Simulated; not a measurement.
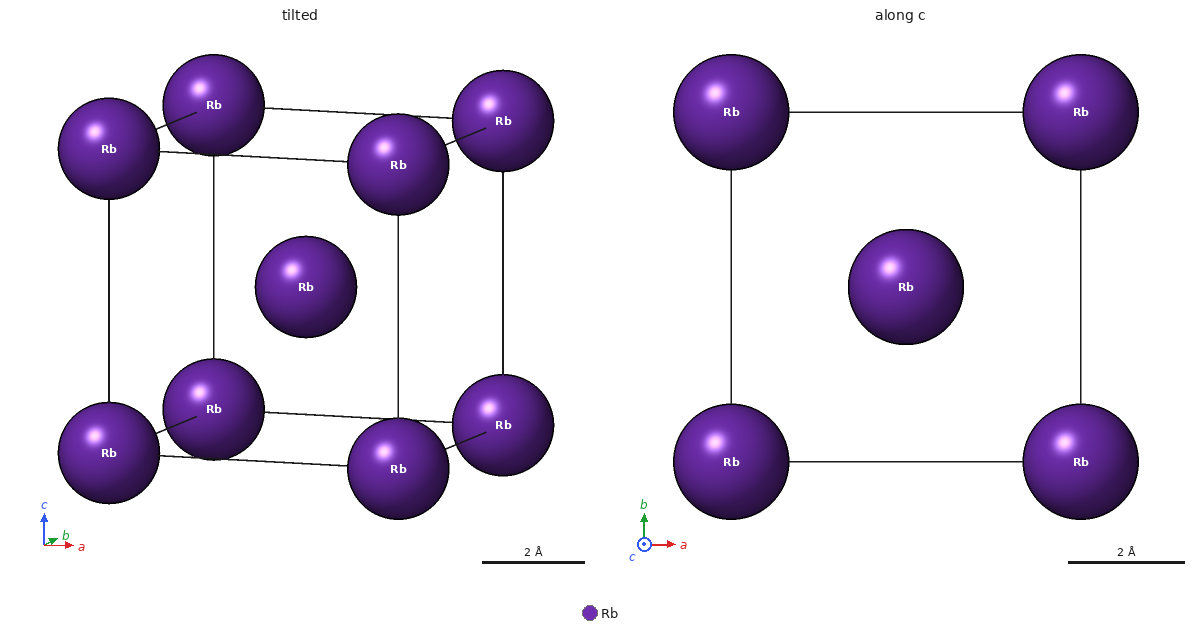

The crystal in a spheres-only representation, seen slightly off an axis and along the c axis. One conventional unit cell is framed, with atoms on its boundary repeated. Cell: a = 6.061 Å, b = 6.061 Å, c = 6.061 Å, α = 90.00°, β = 90.00°, γ = 90.00°.

What structure is drawn here?

The element is rubidium. The structure has Im-3m (No. 229) symmetry and a body-centred cubic lattice. The structure is of the kind named body-centred cubic (W type). The cell holds two atoms. The neighbours of Rb are eight Rb in a cubic arrangement at about 5.2 Å.

The model was built from a measured structure from the Crystallography Open Database. The cell was then strained or its atoms displaced on purpose. It went into a calculation with the program.

The PBE single point behind this took 4.7 s of wall time on one thread of Arm Neoverse V1, with a peak memory of 0.36 GiB. The host was shared, so the time is rough. The program was a development build.
